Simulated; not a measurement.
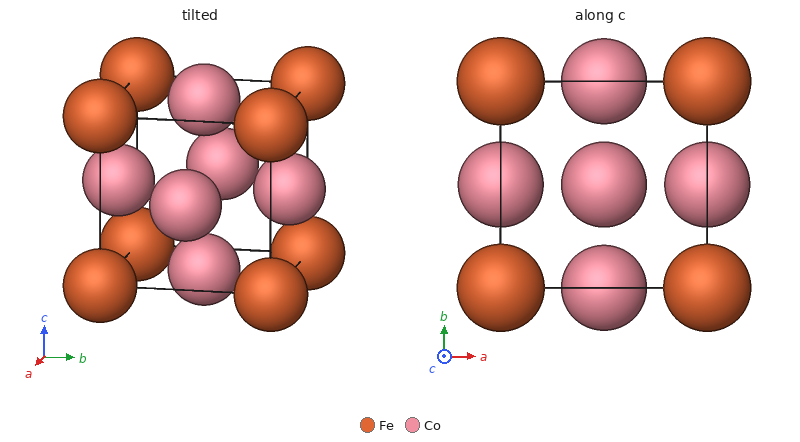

The image is a spheres-only drawing of a crystal, viewed slightly off an axis and along the c axis. One conventional unit cell is framed, with atoms on its boundary repeated.

FeCo3, space group Pm-3m (No. 221), a = 3.49 Å, b = 3.49 Å, c = 3.49 Å, α = 90.00°, β = 90.00°, γ = 90.00°.

Results below were computed with an electronic-structure code, DFT PBEsol, scalar-relativistic, plane waves, PAW; the settings were 420 eV cutoff, a 12×12×12 grid in reciprocal space, Gaussian smearing of 0.2 eV, collinear spins. The state is ferromagnetic, in a cell of 4 atoms.

> Classify it as metallic or gapped, with the value.

No gap: in this calculation bands cross the Fermi level.

> Which way would the volume go on relaxing?

The computed pressure is 0.0 GPa, close to zero.

Origin of the cell: a structure listed in the Materials Project. Earlier steps of the study may have refined or changed the cell and positions. The program was used for an electronic-structure calculation on it.

Timing: the PBEsol elastic-constant run behind this (4 atoms in its input) took 2.4 min on 2 threads of virtual AMD Turin (Zen 5), with a peak memory of 1.1 GiB. The host was shared, and the program was a development build.
